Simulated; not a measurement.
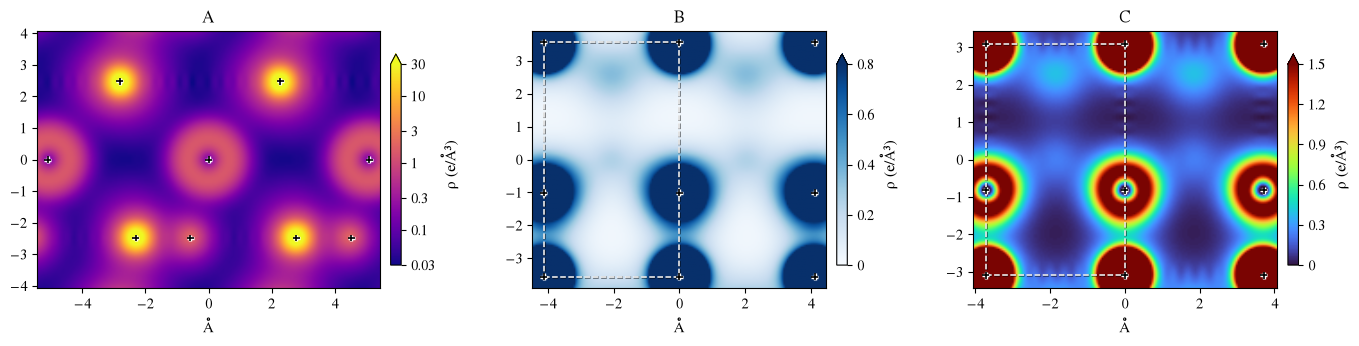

The valence charge density (pseudo) of 3 systems, each on a plane through atoms (crosses mark nuclei in the plane).

Computed with DFT, PBEsol, PAW with the program's default frozen-core files, scalar-relativistic; relaxation of cell and atoms.

System 1: CuCl, the (100) plane of the conventional cell. Space group P6₃mc; computed without spin polarisation.

```
Cu Cl
1.0
     3.71680    0.00000    0.00000
    -1.85840    3.21884    0.00000
     0.00000    0.00000    6.18269
Cu Cl
2 2
Cartesian
  0.0000 2.1459 0.0536
  1.8584 1.0729 3.1449
  0.0000 2.1459 2.3267
  1.8584 1.0729 5.4181
```

System 2: CdTe, the (010) plane of the conventional cell. Space group P6₃mc; a cell that goes back to a database of computed crystals (as listed there, or changed since), not necessarily the ambient phase; computed pressure about 20 GPa in this cell.

```
Cd Te
1.0
     4.12404    0.00000    0.00000
    -2.06202    3.57153    0.00000
     0.00000    0.00000    7.12869
Cd Te
2 2
Direct
  0.33333 0.66667 0.00789
  0.66667 0.33333 0.50789
  0.33333 0.66667 0.36711
  0.66667 0.33333 0.86711
```

System 3: BaGaGeH, the (110) plane of the conventional cell. Space group P3m1.

```
Ba Ga Ge H
1.0
     4.30654    0.00000    0.00000
    -2.15327    3.72957    0.00000
     0.00000    0.00000    5.09430
Ba Ga Ge H
1 1 1 1
Cartesian
  0.0000 0.0000 5.0670
  2.1533 1.2432 2.7594
  0.0000 2.4864 2.2496
  2.1533 1.2432 4.4931
```

### Which map belongs to which system?

Panel A is system 3, BaGaGeH: the plane holds Ba, Ga, Ge and H. Ga–H (1.73 Å): ρ is about 0.62 e/Å³ halfway. Panel B is system 2, CdTe: the plane holds Cd and Te. Cd–Te (2.56 Å): the density is about 0.51 e/Å³ at the midpoint. Panel C is system 1, CuCl: the plane holds Cu and Cl. Cu–Cl (2.27 Å): ρ is about 0.53 e/Å³ halfway.

Run times: 3 timed runs behind this (PBEsol relaxation; inputs of 4 atoms) took 14 s to 1.9 min of wall time each, on 1 to 2 threads of various AMD EPYC, Arm Neoverse and Intel Xeon processors. Launch command of the longest: `dft run input.yaml --threads 1 --pin off --max-ram 3072MiB --backend cpu --events-out ev --progress --plain --runs-dir out`. The hosts were shared, so the times are rough. The program was a development build.
